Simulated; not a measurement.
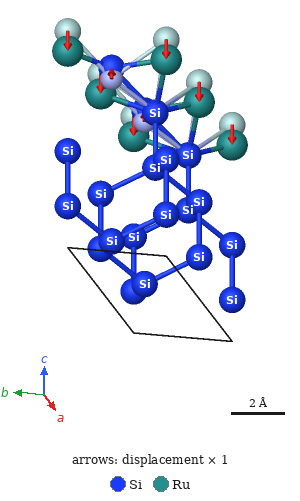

A constrained relaxation of a slab of composition Si6Ru (cut from the Fd-3m phase). The starting structure is drawn faded, the final one solid; red arrows show the displacements, at their true length.

A ball-and-stick model of the 2 × 1 repeat of the cell, outlined in the plane, without the vacuum, seen from a free direction.

Case: Ru put at a hollow Si-Si site. The slab is the (1 1 1) face of Si with Ru on it. 3 atoms are held fixed.

All numbers below come from an electronic-structure code, DFT PBEsol, scalar-relativistic, plane waves, PAW. Set-up: plane-wave cutoff 420 eV; k-point mesh 9 × 9 × 1; occupations gaussian; smearing width 0.05 eV; collinear spin; dipole correction; atoms relaxed in a fixed cell; force threshold 0.03 eV/Å; at most 70 steps.

> Atoms of which element are displaced furthest, and by how much?

Ruthenium: up to 0.85 Å, against 0.46 Å for silicon.

> What did the optimiser do to the structure, and how much energy did it gain?

The atom that moves furthest is the Ru atom (0.85 Å along the normal (−c)). By element the largest moves are Ru 0.85 Å, Si 0.46 Å. The lattice vectors keep their values. Near-neighbour distances that change, for instance: Ru–Si 2.969 → 2.513 Å, Ru–Si 2.571 → 2.218 Å, Si–Si 2.318 → 2.518 Å, Si–Si 2.412 → 2.353 Å. Among the angles between lasting bonds that change: Si–Ru–Si 108.0° → 152.2°, Ru–Si–Ru 96.7° → 120.0°, Si–Ru–Si 96.7° → 120.0°. The energy falls by 2.200 eV per cell of the calculation in 7 geometry steps. Largest force component left free by the constraints: 3.3 eV/Å at the start, 0.012 eV/Å at the end. The program noted that the starting moments weren't kept. The run may lie on a higher electronic state than the lowest, so the end point isn't shown to be the ground-state structure.

Limits of the set-up: the periodic images lie only 3.8 Å apart, so the values are limited by the cell's size.

Time and hardware: the PBEsol relaxation behind this (7 atoms in its input) took 5.3 min of wall time on one thread of Intel Xeon at 2.7 GHz, with a peak memory of 0.66 GiB. Command: `dft run input.yaml --threads 1 --pin off --max-ram 2560MiB --backend cpu --events-out ev --progress --plain --runs-dir out`. The host was shared, and the program was a development build.
